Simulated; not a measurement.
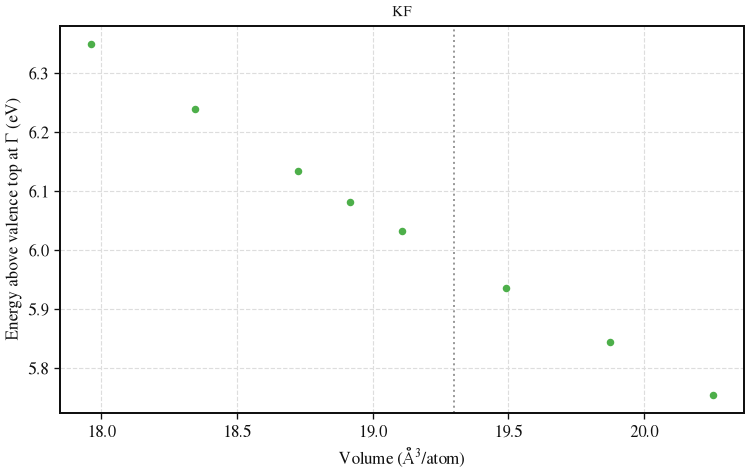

Lowest conduction level at Γ, counted from the valence-band top at Γ. One run is left out (dotted line).

System: rocksalt KF, space group Fm-3m (No. 225), 2 atoms in the primitive cell. The cell is scaled uniformly. PBEsol, all-electron LAPW, no spin polarisation, no spin-orbit coupling, 9×9×9 k mesh, Fermi-Dirac smearing of 0.01 eV.

| volume | Γ (eV) | pressure (GPa) |
| --- | --- | --- |
| 17.96 Å³/atom | 6.35 | 1.4 |
| 18.34 Å³/atom | 6.24 | 0.6 |
| 18.73 Å³/atom | 6.13 | −0.1 |
| 18.92 Å³/atom | 6.08 | −0.4 |
| 19.11 Å³/atom | 6.03 | −0.7 |
| 19.49 Å³/atom | 5.94 | −1.3 |
| 19.87 Å³/atom | 5.84 | −1.8 |
| 20.26 Å³/atom | 5.75 | −2.2 |

What does the missing run, at 19.30 Å³/atom, give?

A fit through the other points against the logarithm of the volume gives 5.99 eV at Γ (a straight line). The run itself gives 5.98 eV, within 0.01 eV of the estimate.

What is the deformation potential dE/d ln V?

A straight line against ln V has a slope of −5.0 eV at Γ.

LDA, GGA and most meta-GGA functionals understate gaps. A mesh with an odd division misses points of the zone boundary, where a smaller gap can lie.

Timing: 9 timed runs behind this (inputs of 2 atoms) took 5.1 to 8.9 s of wall time each (median 5.8 s), on one thread of Arm Neoverse V2 or Intel Xeon Platinum 8375C (Ice Lake). Launch command: `dft run input.yaml --threads 1 --pin off --max-ram 3072MiB --backend cpu --events-out ev --progress --plain --runs-dir out`. The hosts were shared with other jobs. The program was a development build.
